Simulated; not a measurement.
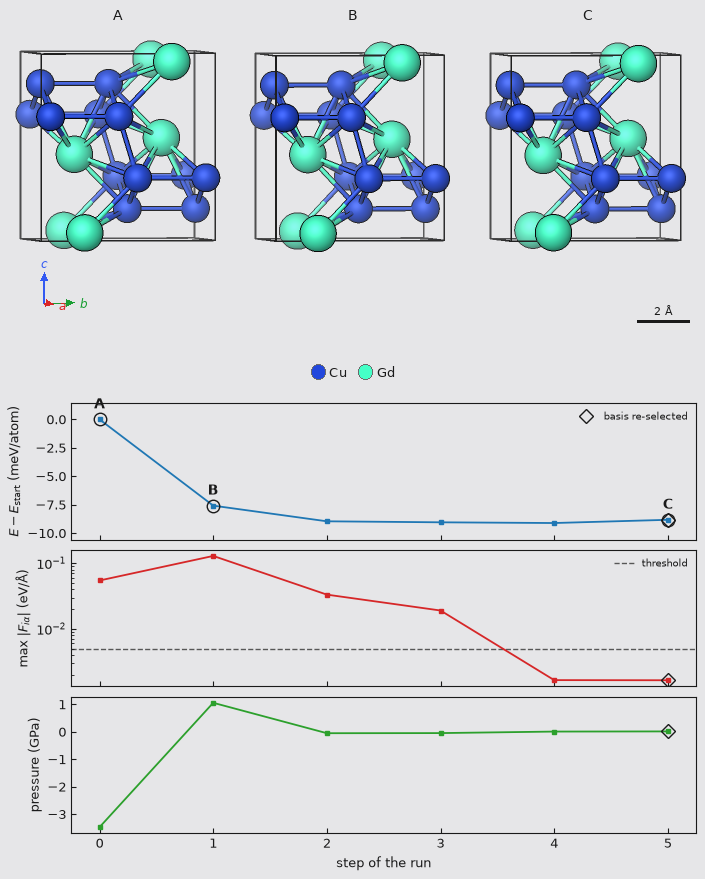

Frames of a relaxation of solid GdCu₂ (set up in Imma), marked on the history of the run. Style: ball-and-stick. Shown: the conventional cell (2 times the calculation's cell), from a free direction. Lengths and directions refer to the drawn axes.

These are results of DFT PBEsol, scalar-relativistic, plane waves, PAW, not measurements. Settings: plane-wave cutoff 420 eV; k-point mesh 8 × 8 × 8; occupations gaussian; smearing width 0.05 eV; collinear spin; cell and atoms relaxed; force threshold 0.005 eV/Å; at most 80 steps.

**What happens along the run?**

Over 4 accepted moves (5 points after the start) the energy falls by 8.8 meV per atom. The largest force component goes from 0.055 to 0.0017 eV/Å. Pressure: −3.47 GPa at the start and 0.02 GPa at the end. The SCF was repeated once at an unchanged geometry on a basis and grid sized afresh for the cell, which shifted the energy by 0.3 meV per atom at most. The largest moves relative to the cell, 0.010 Å, are those of Gd atoms. By element the largest moves are Gd 0.010 Å, Cu 0.006 Å. Cell: a 4.318 → 4.276 Å (−1.0 %), b 6.905 → 6.740 Å (−2.4 %), c 7.297 → 7.225 Å (−1.0 %). Volume −4.3 %. Some distances before and after: Gd–Gd 3.510 → 3.432 Å, Cu–Cu 2.707 → 2.630 Å, Cu–Gd 2.989 → 2.937 Å, Cu–Gd 3.139 → 3.090 Å. The space group stays Imma (No. 74). From step 0 to 1: Gd atoms move most (0.02 Å), volume −5.3 %, energy −7.6 meV per atom. From step 1 to 5: Gd atoms move most (0.03 Å), volume +1.0 %, energy −1.2 meV per atom.

```
step  E − E(0), meV/atom  largest force component, eV/Å  pressure, GPa  volume, Å³/atom                      note
   0                0.00                         0.0547          -3.47           18.131                          
   1               -7.58                         0.1294           1.06           17.177                          
   2               -8.95                         0.0333          -0.05           17.378                          
   3               -9.04                         0.0191          -0.04           17.373                          
   4               -9.10                         0.0017           0.01           17.354                          
   5               -8.82                         0.0017           0.02           17.354  same geometry, new basis
```

The PBEsol cell relaxation behind this (6 atoms in its input) took 65 s on 8 threads of Intel Xeon Platinum 8488C (Sapphire Rapids), with a peak memory of 1.5 GiB. The command was `dft run input.yaml --threads 8 --pin off --max-ram 14336MiB --backend cpu --events-out ev --progress --plain --runs-dir out`. The host was shared with other jobs. The program was a development build.
